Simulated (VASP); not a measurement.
# ZrSeS (P3m1) in VASP: notebook

The runs below take ZrSeS through Born charges and dielectric tensor, phonons, with LDA.

All numbers are computed with VASP 6.6.1; they aren't measurements. Logs are shortened: lines on timing, memory, paths and dates and some standing lists are left out, and cuts for length are marked.

## (1) The structure

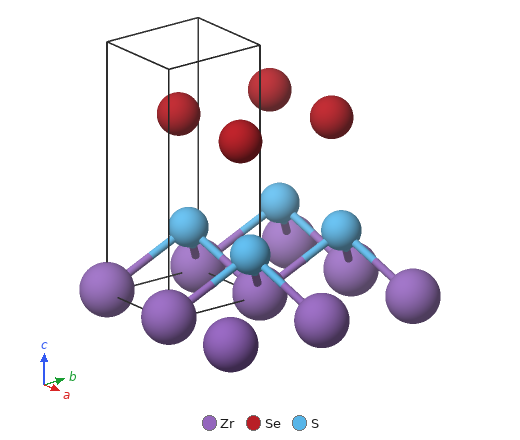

The structure, seen slightly off an axis (zirconium purple, selenium red, sulfur blue).

The cell comes from a database or a generator and needn't be the stable form of this composition.

## (2) Born charges and dielectric tensor, LDA

The input, INCAR:

```
PREC     = Accurate       # precision mode
ENCUT    = 520            # plane-wave cutoff, eV
EDIFF    = 1E-8           # SCF threshold, eV
ISMEAR   = 0              # smearing method
SIGMA    = 0.02           # smearing width, eV
LREAL    = F              # projectors in reciprocal space
LASPH    = T              # aspherical terms in the spheres
NELM     = 60             # most SCF steps
ALGO     = Normal         # electronic algorithm
ISIF     = 2              # what is computed and relaxed
LWAVE    = F              # write WAVECAR
LCHARG   = F              # write CHGCAR
GGA      = CA             # functional
LEPSILON = T              # dielectric tensor by DFPT
IBRION   = 8              # ionic algorithm
KPAR     = 4
```

The input, KPOINTS:

```
regular mesh
0
Gamma
  8 8 6
```

The input, POSCAR:

```
ZrSeS
1.0
    3.7500238339      0.0000000000      0.0000000000
   -1.8750119169      3.2476159049      0.0000000000
    0.0000000000      0.0000000000      6.2348208942
Zr Se S
1 1 1
Direct
    0.0000000000      0.0000000000      0.0125095500
    0.6666666667      0.3333333333      0.7533784300
    0.3333333333      0.6666666667      0.2341120300
```

Potentials or basis: VASP PAW LDA potentials, release 64 (Zr_sv, Se, S).

Launch:

```console
cat potpaw_LDA.64/Zr_sv/POTCAR potpaw_LDA.64/Se/POTCAR potpaw_LDA.64/S/POTCAR > POTCAR
mpirun -np 4 vasp_std > vasp.out
```

OUTCAR:

```text
PREC = Accurate
   ENCUT = 520
   EDIFF = 1E-8
   ISMEAR = 0
   LREAL = F
   LASPH = T
   NELM = 60
   ISIF = 2
   GGA = CA
   LEPSILON = T
   IBRION = 8

 ion  position               nearest neighbor table
   1  0.000  0.000  0.013-   3 2.57   3 2.57   3 2.57   2 2.70   2 2.70   2 2.70
   2  0.667  0.333  0.753-   1 2.70   1 2.70   1 2.70
   3  0.333  0.667  0.234-   1 2.57   1 2.57   1 2.57

  LATTYP: Found a hexagonal cell.
 ALAT       =     3.7500238339
 C/A-ratio  =     1.6626083381

  Lattice vectors:

 A1 = (   3.7500238339,   0.0000000000,   0.0000000000)
 A2 = (  -1.8750119169,   3.2476159049,   0.0000000000)
 A3 = (   0.0000000000,   0.0000000000,   6.2348208942)

Analysis of symmetry for initial positions (statically):
=====================================================================
 Subroutine PRICEL returns:
 Original cell was already a primitive cell.

 Routine SETGRP: Setting up the symmetry group for a
 hexagonal supercell.

 Subroutine GETGRP returns: Found  6 space group operations
 (whereof  6 operations were pure point group operations)
 out of a pool of 24 trial point group operations.

The static configuration has the point symmetry C_3v.

Analysis of symmetry for dynamics (positions and initial velocities):
=====================================================================
 Subroutine PRICEL returns:
 Original cell was already a primitive cell.

 Routine SETGRP: Setting up the symmetry group for a
 hexagonal supercell.

 Subroutine GETGRP returns: Found  6 space group operations
 (whereof  6 operations were pure point group operations)
 out of a pool of 24 trial point group operations.

The dynamic configuration has the point symmetry C_3v.

[... 709 lines left out ...]
          XX          YY          ZZ          XY          YZ          ZX
  --------------------------------------------------------------------------------
  x    -0.00000     0.00000    -0.00000    -0.06089     0.00000     0.41797
  y    -0.06089     0.06089     0.00000     0.00000     0.41797     0.00000
  z    -0.23617    -0.23617    -0.43546    -0.00000     0.00000     0.00000

 PIEZOELECTRIC TENSOR (including local field effects)  for field in x, y, z        (C/m^2)
          XX          YY          ZZ          XY          YZ          ZX
  --------------------------------------------------------------------------------
  x    -0.00000     0.00000    -0.00000    -0.01285     0.00000     0.08819
  y    -0.01285     0.01285     0.00000     0.00000     0.08819     0.00000
  z    -0.04983    -0.04983    -0.09188    -0.00000     0.00000     0.00000

 BORN EFFECTIVE CHARGES (including local field effects) (in |e|, cummulative output)
 ---------------------------------------------------------------------------------
 ion    1
    1     7.87318     0.00000    -0.00000
    2     0.00000     7.87318     0.00000
    3     0.00000    -0.00000     1.65791
 ion    2
    1    -3.83219    -0.00000     0.00000
    2    -0.00000    -3.83219     0.00000
    3    -0.00000     0.00000    -0.71583
 ion    3
    1    -4.04099    -0.00000     0.00000
    2    -0.00000    -4.04099    -0.00000
    3     0.00000     0.00000    -0.94208

 INTERNAL STRAIN TENSOR FOR ION    3 for displacements in x,y,z  (eV/Angst):
          X           Y           Z          XY          YZ          ZX
  --------------------------------------------------------------------------------
  x     0.00000    -0.00000     0.00000     3.30957    -0.00000    -9.22775
  y     3.30957    -3.30957    -0.00000    -0.00000   -10.19715    -0.00000
  z    -8.85520    -8.85520   -14.03660    -0.00000     0.00000     0.00000

 SECOND DERIVATIVES (NOT SYMMETRIZED)
 ------------------------------------
               1X          1Y          1Z          2X          2Y          2Z          3X          3Y          3Z
  1X    -2.640813   -0.000000   -0.000000    0.835182    0.000000    0.000000    1.805631    0.000000    0.000000
  1Y    -0.000000   -2.640813   -0.000000    0.000000    0.835182   -0.000000    0.000000    1.805631    0.000000
  1Z     0.000000    0.000000  -12.346337    0.000000    0.000000    6.475831   -0.000000   -0.000000    5.870506
  2X     0.604568    0.000000   -0.000000   -3.119432   -0.000000    0.000000    2.514864    0.000000    0.000000
  2Y     0.000000    0.604568   -0.000000   -0.000000   -3.119432    0.000000    0.000000    2.514864    0.000000
  2Z     0.000000    0.000000    6.478175    0.000000    0.000000   -8.255209    0.000000    0.000000    1.777034
  3X     1.672249    0.000000   -0.000000    2.519376    0.000000    0.000000   -4.191625   -0.000000   -0.000000
  3Y     0.000000    1.672249    0.000000    0.000000    2.519376    0.000000   -0.000000   -4.191625   -0.000000
  3Z     0.000000    0.000000    5.870291    0.000000    0.000000    1.777213   -0.000000    0.000000   -7.647503

 Eigenvectors and eigenvalues of the dynamical matrix
 ----------------------------------------------------

   1 f  =    8.672903 THz    54.493458 2PiTHz  289.296911 cm-1    35.868229 meV
             X         Y         Z           dx          dy          dz
      0.000000  0.000000  0.077995    -0.000000    0.000000   -0.551332
      1.875012  1.082539  4.697180    -0.000000    0.000000    0.062460
     -0.000000  2.165077  1.459647     0.000000   -0.000000    0.831945
[... 43 lines left out ...]
   9 f/i=    0.133235 THz     0.837141 2PiTHz    4.444245 cm-1     0.551016 meV
             X         Y         Z           dx          dy          dz
      0.000000  0.000000  0.077995    -0.597676   -0.231056    0.000000
      1.875012  1.082539  4.697180    -0.607405   -0.234817    0.000000
     -0.000000  2.165077  1.459647    -0.379240   -0.146610    0.000000

--------------------------------------------------------------------------------------------------------

 MACROSCOPIC STATIC DIELECTRIC TENSOR IONIC CONTRIBUTION
 ------------------------------------------------------
          60.306452     0.000000    -0.000000
           0.000000    60.306452    -0.000000
          -0.000000    -0.000000     0.542140
 ------------------------------------------------------

 ELASTIC MODULI CONTR FROM IONIC RELAXATION (kBar)
 Direction    XX          YY          ZZ          XY          YZ          ZX
 --------------------------------------------------------------------------------
 XX        -378.9655   -264.0022   -557.1083     -0.0000    182.9673      0.0000
 YY        -264.0022   -378.9655   -557.1083     -0.0000   -182.9673     -0.0000
 ZZ        -557.1083   -557.1083   -979.9755     -0.0000     -0.0000     -0.0000
 XY          -0.0000     -0.0000     -0.0000    -57.4816     -0.0000    165.0821
 YZ         182.9673   -182.9673     -0.0000     -0.0000   -615.0629     -0.0000
 ZX           0.0000     -0.0000     -0.0000    165.0821     -0.0000   -495.3947
 --------------------------------------------------------------------------------

 PIEZOELECTRIC TENSOR IONIC CONTR  for field in x, y, z        (C/m^2)
          XX          YY          ZZ          XY          YZ          ZX
  --------------------------------------------------------------------------------
  x    -0.00000     0.00000     0.00000    -0.38516    -0.00000     0.06594
  y    -0.38516     0.38516    -0.00000     0.00000    -0.06241     0.00000
  z     0.07293     0.07293     0.04428     0.00000    -0.00000    -0.00000
```

Wall time 6.5 min (4 MPI ranks of Intel Xeon 6975P-C (Granite Rapids), shared host); peak memory 0.79 GiB.

Results:

* Band gap on the k mesh: 0.58 eV, indirect (least direct gap 1.17 eV)
* Electronic dielectric tensor (diagonal): 16.13, 16.13, 5.63
* Born charges (mean of the diagonal): Zr +5.80; Se -2.79; S -3.01 e
* Highest phonon frequency at Γ, LO-TO splitting left out: 289 cm⁻¹

Phonon frequencies in cm⁻¹ (negative: imaginary):
```
              q point                      frequencies
(0.000, 0.000, 0.000)  -4 -4 0 106 106 207 207 215 289
```

Electronic dielectric tensor:
```
16.13  0.00  0.00
 0.00 16.13  0.00
 0.00  0.00  5.63
```

Born effective charge tensors (e):
atom 1, Zr
```
7.87 0.00 0.00
0.00 7.87 0.00
0.00 0.00 1.66
```
atom 2, Se
```
-3.83  0.00  0.00
 0.00 -3.83  0.00
 0.00  0.00 -0.72
```
atom 3, S
```
-4.04  0.00  0.00
 0.00 -4.04  0.00
 0.00  0.00 -0.94
```

A k mesh can miss the band edges.

[end of part 1 of 2]
